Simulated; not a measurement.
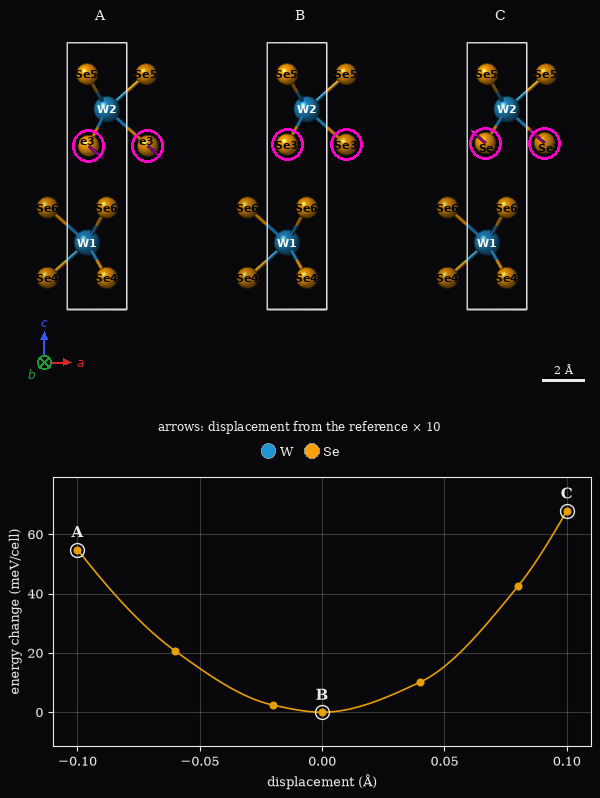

Solid WSe2 (P6_3/mmc): Se3 (one in each cell of 6 atoms) is moved towards the nearest copy of atom 2 (W) at 2.534 Å, all else fixed. The lettered frames are marked on the plot. A ball-and-stick model of the cell of the calculation, seen along the b axis. The ringed atoms are those of the scanned coordinate. Purple arrows: displacements from the reference.

All numbers below come from an electronic-structure code, DFT PBE+D3(BJ), scalar-relativistic, plane waves, PAW. (plane-wave cutoff 420 eV; k-point mesh 12 × 12 × 2; occupations gaussian; smearing width 0.05 eV; no spin polarisation). Energies (free energies at the smearing named) are counted from the relaxed crystal.

Question: Describe the profile.

Answer: Of the computed points the lowest is at the displacement 0.00 Å, 0.0 meV/cell. At the ends of the scan the energy is 54.9 meV/cell (−0.10 Å) and 67.9 meV/cell (0.10 Å). A fit over the points gives a curvature at zero of about 12 eV/Å². The well is lopsided: at ±0.10 Å the energy is 1.2 times higher on the positive side. At the highest point the shortest interatomic distance is 2.43 Å, against 2.53 Å in the reference. The distortion takes the space group from P6_3/mmc to Cm.

Cost: 6 of the runs behind this (PBE+D3(BJ) single point; inputs of 6 atoms) took 11 to 71 s of wall time each (median 52 s), on 1 to 2 threads of Arm Neoverse V1 or Intel Xeon at 2.7 GHz. Launch command of the longest: `dft run input.yaml --threads 1 --pin off --max-ram 2560MiB --backend cpu --events-out ev --progress --plain --runs-dir out`. The hosts were shared, and the program was a development build.
